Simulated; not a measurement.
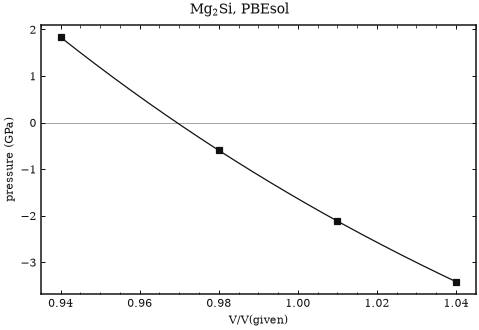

The picture above shows the pressure against V/V(given) for Mg₂Si, space group Fm-3m (No. 225).

Cell as given: a = 4.518 Å, b = 4.518 Å, c = 4.518 Å, α = 60.00°, β = 60.00°, γ = 60.00°; 3 atoms.

Method: periodic Kohn-Sham DFT of a crystal at fixed atoms, scaled to the stated factor times the given cell; pressure positive in compression. Level: PBEsol.

- method: all-electron PAW
- relativity: scalar
- k mesh: 9×9×9
- occupations: Fermi–Dirac
- smearing width: 0.05 eV
- nucleus: Gaussian

V(given) is 21.74 Å³/atom.

Give the values behind the plot as a table.

```tsv
V/V(given)	pressure (GPa)
0.94	1.833
0.98	-0.596
1.01	-2.115
1.04	-3.416
```

Caveats: small gap, it may come from the mesh.

Timing: 4 timed runs behind this (inputs of 3 atoms) took 2.7 s of wall time each, on one thread of Arm Neoverse V2. The hosts were shared, so the times are rough. The program was a development build.
